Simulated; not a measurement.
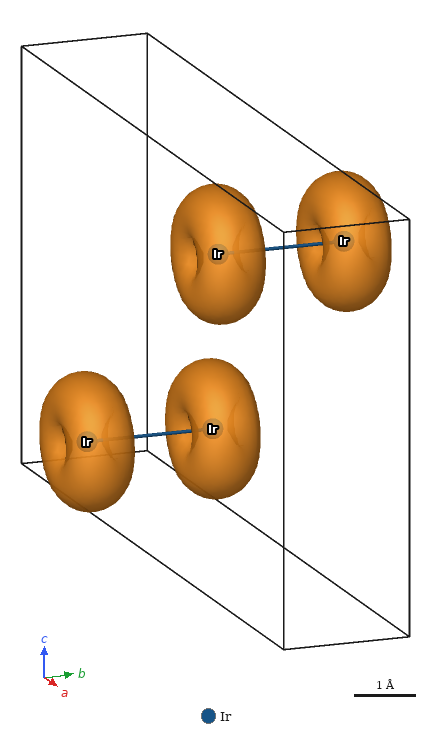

*Ir. Isosurfaces of the spin density at +0.04 (orange) and −0.04 e/Å³ (purple), seen slightly off an axis. Sticks mark near contacts.*

Space group Pmma; a cell that goes back to a database of computed crystals (as listed there, or changed since), not necessarily the ambient phase; spin-polarised.

Method: DFT PBEsol, scalar-relativistic, plane waves, PAW.

In a PAW calculation such maps are meaningful between the atoms, not at the nuclei.

```
Ir
1.0
    12.23846    0.00000    0.00000
     0.00000    2.23343    0.00000
     0.00000    0.00000    7.19300
Ir
2
Direct
  0.25000 0.00000 0.16399
  0.75000 0.00000 0.83601
```

### Describe the spin distribution.

The largest spin moments sit on Ir: +0.4 μB (×2) in one cell of 2 atoms: parallel moments (a ferromagnetic arrangement) in this solution. The cell of the calculation (2 atoms) carries 1.1 μB of net spin moment. Only one sign reaches the isovalue.

The PBEsol single point behind this (2 atoms in its input) took 3.3 min of wall time on one thread of Intel Xeon at 2.5 GHz (Skylake/Cascade Lake), with a peak memory of 0.93 GiB. The host was shared, and the program was a development build.
